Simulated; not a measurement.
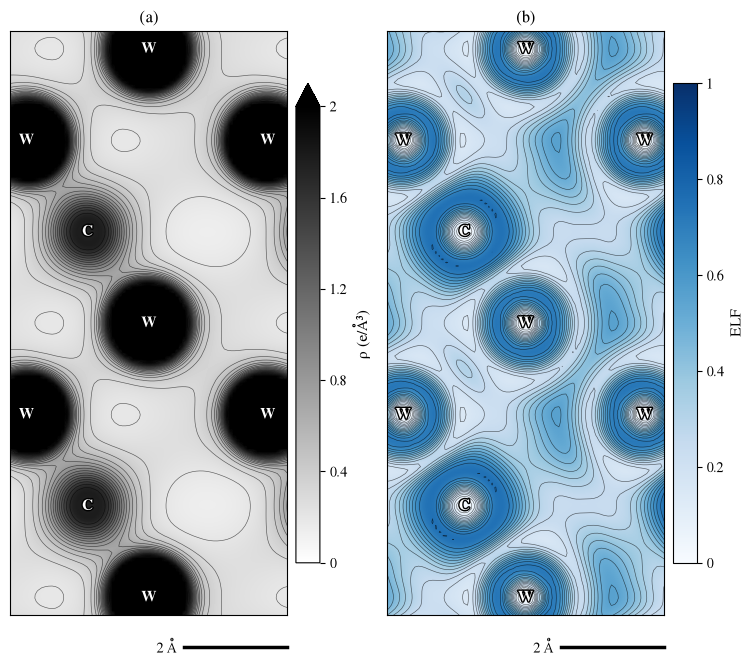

W$_{2}$C. (a) valence pseudo-density; (b) electron localisation function on the (110) plane of the conventional cell.

Space group P-3m1; a cell that goes back to a database of computed crystals (as listed there, or changed since), not necessarily the ambient phase; computed pressure about −16 GPa in this cell.

Level of theory: Kohn-Sham DFT of a periodic cell, LDA, spin-orbit coupling, built-in PAW.

In a PAW calculation such maps are meaningful between the atoms, not at the nuclei.

```
W C
1.0
     3.07005    0.00000    0.00000
    -1.53502    2.65874    0.00000
     0.00000    0.00000    4.67843
W C
2 1
Direct
  0.66667 0.33333 0.25367
  0.33333 0.66667 0.74633
  0.00000 0.00000 0.00000
```

> What does the map show?

- The section cuts through W and C sites.
- W–C (2.13 Å): the density is about 0.74 e/Å³ at the midpoint; the ELF peaks at about 0.75 in the valence shell of C, 0.6 Å from its nucleus, and is about 0.30 at the midpoint.
- W–W (2.91 Å): ρ at the midpoint is about 0.34 e/Å³; the ELF is about 0.40 at the midpoint.
- W–W (2.96 Å): ρ at the midpoint is about 0.33 e/Å³; the ELF is about 0.30 at the midpoint.
- Between the atoms the lowest density in this plane is 0.14 e/Å³.
- The features right at W lie inside the PAW spheres, where the map follows smoothed inner orbitals and isn't to be read closely.

> Does the calculation give a band gap?

It is gapless in this calculation (a metal or semimetal).

Time and hardware: the LDA band structure with spin-orbit coupling behind this (3 atoms in its input) took 50 s of wall time on 2 threads of Intel Xeon at 2.5 GHz (Skylake/Cascade Lake), with a peak memory of 0.52 GiB. The command was `dft run input.yaml --threads 2 --pin off --max-ram 5632MiB --backend cpu --events-out ev --progress --plain --runs-dir out`. The host was shared with other jobs. The program was a development build.
